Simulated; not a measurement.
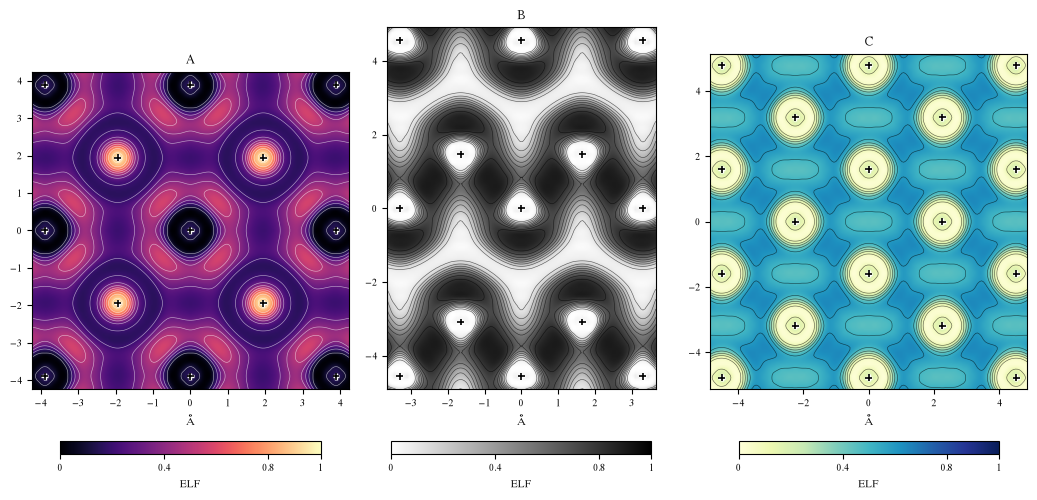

The ELF of 3 systems, each on a plane through atoms (crosses mark nuclei in the plane).

All numbers below come from DFT r2SCAN, scalar-relativistic, plane waves, PAW.

System 1: P, the (010) plane of the conventional cell. Space group Cmce.

System 2: Al₃Cu, the (001) plane of the conventional cell. Space group Pm-3m; a cell that goes back to a database of computed crystals (as listed there, or changed since), not necessarily the ambient phase; computed without spin polarisation.

```
CELL_PARAMETERS angstrom
3.88912 0.00000 0.00000
0.00000 3.88912 0.00000
0.00000 0.00000 3.88912
ATOMIC_POSITIONS crystal
Al 0.00000 0.50000 0.50000
Al 0.50000 0.00000 0.50000
Al 0.50000 0.50000 0.00000
Cu 0.00000 0.00000 0.00000
```

System 3: Al, the (11̄0) plane of the calculation cell. Space group Im-3m; a cell that goes back to a database of computed crystals (as listed there, or changed since), not necessarily the ambient phase.

```
Al
1.0
    -1.59437    1.59437    1.59437
     1.59437   -1.59437    1.59437
     3.18874    3.18874    0.00000
Al
2
Direct
  0.00000 0.00000 0.00000
  0.50000 0.50000 0.50000
```

Match each panel to its system.

Answer. Panel A is system 2, Al₃Cu: the plane holds Al and Cu. Al–Cu (2.75 Å): the ELF is about 0.45 at the midpoint. Panel B is system 1, P: the plane holds P. P–P (2.21 Å): the ELF peaks at about 0.90 between the atoms, as expected for a shared electron pair. Panel C is system 3, Al: the plane holds Al. Al–Al (2.76 Å): the ELF peaks at about 0.65 between the atoms.

Wall-clock times: r2SCAN single point (2 runs, 2 to 4 atoms), 9.4 s to 3 min each on 1 to 2 threads; r2SCAN cell relaxation (4 atoms), 1.9 min on one thread. They ran on various AMD EPYC and Arm Neoverse processors. Launch command of the longest: `dft run input.yaml --threads 1 --pin off --max-ram 2560MiB --backend cpu --events-out ev --progress --plain --runs-dir out`. The times give a sense of scale, and aren't a controlled comparison. The hosts were shared with other jobs. The program was a development build.
